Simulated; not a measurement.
System: AgBr (space group Fm-3m).

Calculation: all-electron LAPW DFT, no spin polarisation; energies at scaled volumes of the given cell, shape and fractions fixed, counted from the fit's minimum, third-order Birch-Murnaghan fit. All runs: no spin polarisation.

k mesh 8×8×8; occupations Fermi–Dirac; smearing width 0.05 eV; potentials all electron LAPW, scalar relativistic.

What does the calculation give for the pressure against volume, with one curve for each functional? The cases: r2SCAN; PBEsol.

The fitted equilibrium volumes, smallest first, are PBEsol 22.838, r2SCAN 24.199 Å³/atom. The fitted bulk moduli, smallest first, are r2SCAN 45.4, PBEsol 52.3 GPa. For r2SCAN, the pressure falls from 4.83 GPa at volume 22.23 Å³/atom to −1.45 GPa at 25.06 Å³/atom, and changes sign near 24.21 Å³/atom. For PBEsol, the pressure falls from 1.53 GPa at volume 22.23 Å³/atom to −3.78 GPa at 25.06 Å³/atom, and changes sign near 22.85 Å³/atom.

r2SCAN:
```csv
volume (Å³/atom),pressure (GPa)
22.23,4.83
22.70,3.44
23.17,2.21
23.64,1.12
24.12,0.16
24.59,-0.69
25.06,-1.45
```

PBEsol:
```csv
volume (Å³/atom),pressure (GPa)
22.23,1.53
22.70,0.33
23.17,-0.72
23.64,-1.65
24.12,-2.46
24.59,-3.16
25.06,-3.78
```

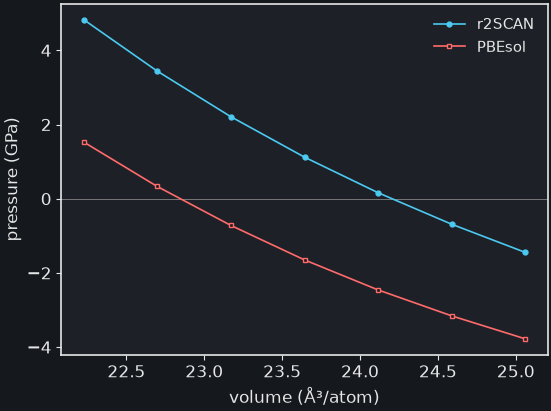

Wall times with 2 atoms in the input: PBEsol equation of state, 60 s; r2SCAN equation of state, 70 s. They ran on one thread of AMD EPYC 7R13 (Zen 3). This isn't a like-for-like benchmark. The hosts were shared, and the program was a development build.
